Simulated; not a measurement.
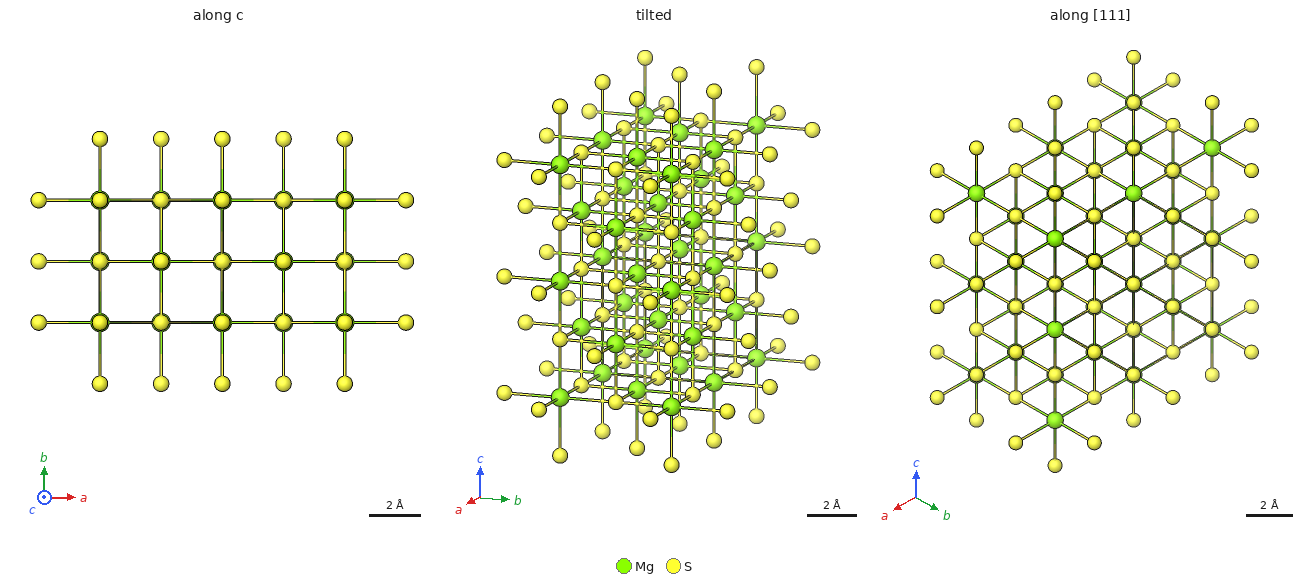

An orthographic ball-and-stick view of the structure, along the c axis, slightly off an axis and along [111]. The conventional unit cell (solid box) is repeated to 2×1×2 cells. Some neighbours outside the box are added. Cell: a = 4.883 Å, b = 4.883 Å, c = 4.883 Å, α = 90.00°, β = 90.00°, γ = 90.00°.

Characterise what is shown.

The formula is MgS. The symmetry is that of Fm-3m (No. 225), on a face-centred cubic lattice. Type of structure: rock salt (NaCl type). In the cell are 4 Mg, 4 S, which makes 4 formula units. Each Mg has six S in an octahedral arrangement at about 2.4 Å. The S atoms are each bonded to six Mg in an octahedral arrangement at about 2.4 Å. The bonds build a three-dimensional framework.

The initial geometry was a structure as deposited in the Crystallography Open Database. The cell was then strained or its atoms displaced on purpose. It was run through an electronic-structure code as a DFT input.

The PBEsol phonon run behind this took 24 s on one thread of Intel Xeon Platinum 8259CL (Skylake/Cascade Lake), with a peak memory of 0.46 GiB. The host was shared with other jobs. The program was a development build.
